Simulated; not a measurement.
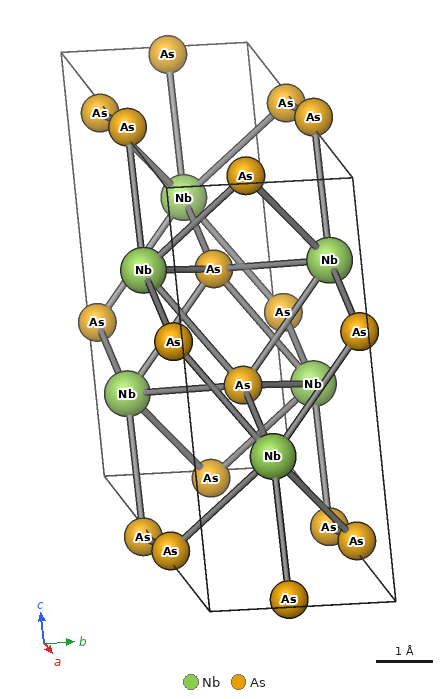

A ball-and-stick picture of a crystal structure, seen slightly off an axis. One conventional unit cell is framed, with atoms on its boundary repeated. Cell: a = 9.43 Å, b = 3.41 Å, c = 7.87 Å, α = 90.00°, β = 119.40°, γ = 90.00°.

The model was built from a structure as deposited in the Crystallography Open Database. Earlier steps of the study may have refined or changed the cell and positions. It was run through an electronic-structure code as a DFT input.

### Give a description of the structure.

Chemical formula NbAs2. It is base-centred monoclinic, space group C2/m (No. 12). One cell contains 4 Nb, 8 As, 12 atoms in all. About every Nb there are eight As at about 2.7 to 2.8 Å. As takes two kinds of site: 4i with three Nb and one As (about 2.7 Å to Nb, 2.5 Å to As); 4i with five Nb at about 2.7 Å. Some metal-metal contacts may not be counted. The bonds build a three-dimensional framework.

The numbers come from an electronic-structure code, DFT LDA, scalar-relativistic, plane waves, PAW, using E_cut = 420 eV, k-points about 0.17 Å⁻¹ apart, Gaussian smearing of 0.1 eV, no spin polarisation.

### Classify it as metallic or gapped, with the value.

No gap: in this calculation bands cross the Fermi level.

### What are the atomic charges by Bader's partition?

Nb +1.10 e; As -0.69 to -0.41 e.

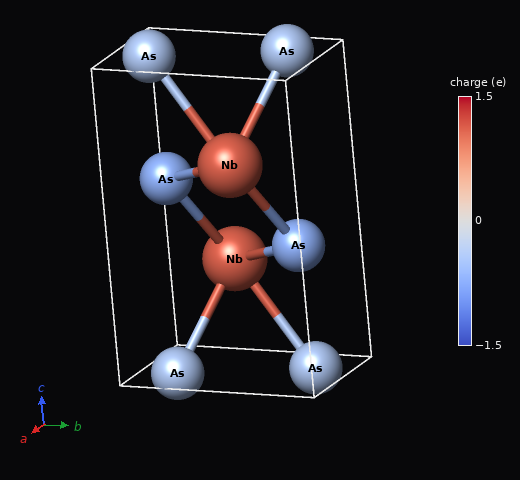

The atoms coloured by those charges. The run's cell of 6 atoms is drawn in a reduced setting, so axes and origin can differ from the first picture.

### Are forces and stress small enough to call this relaxed?

No. The largest force is 0.19 eV/Å, on As. The pressure is -7.4 GPa, so the cell would contract.

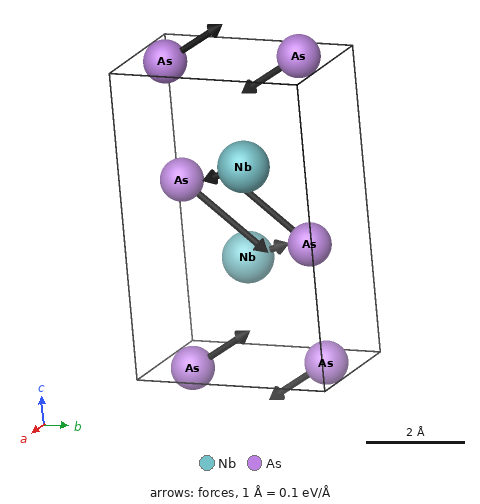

The forces as arrows. The run's cell of 6 atoms is drawn in a reduced setting, so axes and origin can differ from the first picture.

The LDA single point behind this (6 atoms in its input) took 8.1 min of wall time on one thread of AMD EPYC (Zen 3), with a peak memory of 1.7 GiB. Launch command: `dft run input.yaml --threads 1 --pin off --max-ram 2560MiB --backend cpu --events-out ev --progress --plain --runs-dir out`. The host was shared with other jobs. The program was a development build.
